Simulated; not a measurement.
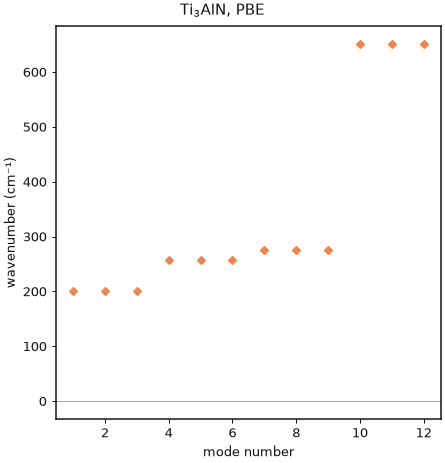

The figure shows the zone-centre optical phonon frequencies (the three acoustic modes are left out) for Ti₃AlN, space group Pm-3m (No. 221).

Starting cell:
```
Ti Al N
1.0
     4.10316    0.00000    0.00000
     0.00000    4.10316    0.00000
     0.00000    0.00000    4.10316
Ti Al N
3 1 1
Cartesian
  2.0516 0.0000 2.0516
  2.0516 2.0516 0.0000
  0.0000 2.0516 2.0516
  0.0000 0.0000 0.0000
  2.0516 2.0516 2.0516
```

Computed with an electronic-structure code: harmonic phonon frequencies at the zone centre with atoms at rest in the given cell, without the long-range term of polar modes, the three translations left out, imaginary frequencies are negative; plane waves with PAW datasets, Γ-centred k mesh. Level: PBE, no spin polarisation.

- wave cutoff: 420 eV
- k mesh: 10×10×10
- occupations: Fermi–Dirac
- smearing width: 0.15 eV
- volume relative to the relaxed cell: 0.98
- phonon method: linear response

This calculation gives: highest mode 650.7 cm⁻¹ and lowest optical mode 201.4 cm⁻¹.

Now the cell is expanded by 2.0 % in volume, to 14.10 Å³/atom. How do these quantities change?

The highest mode falls from 650.7 to 627.1 cm⁻¹ (−3.6 %) and the lowest optical mode falls from 201.4 to 197.1 cm⁻¹ (−2.1 %). The shift of the highest mode amounts to a Grüneisen parameter of 1.83.

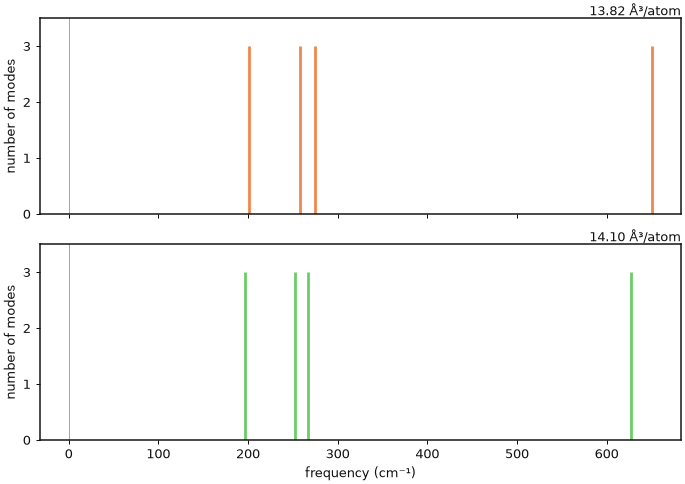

The two results together.

For both, limits of the calculation: metal sensitive to the k mesh.

Timing: of two timed runs behind this (PBE phonon), the shorter needed 53 s of wall time and the longer 56 s, on 2 threads of Intel Xeon 6975P-C (Granite Rapids). Launch command: `dft run input.yaml --threads 2 --pin off --max-ram 7168MiB --backend cpu --events-out ev --progress --plain --runs-dir out`. The hosts were shared, and the program was a development build.
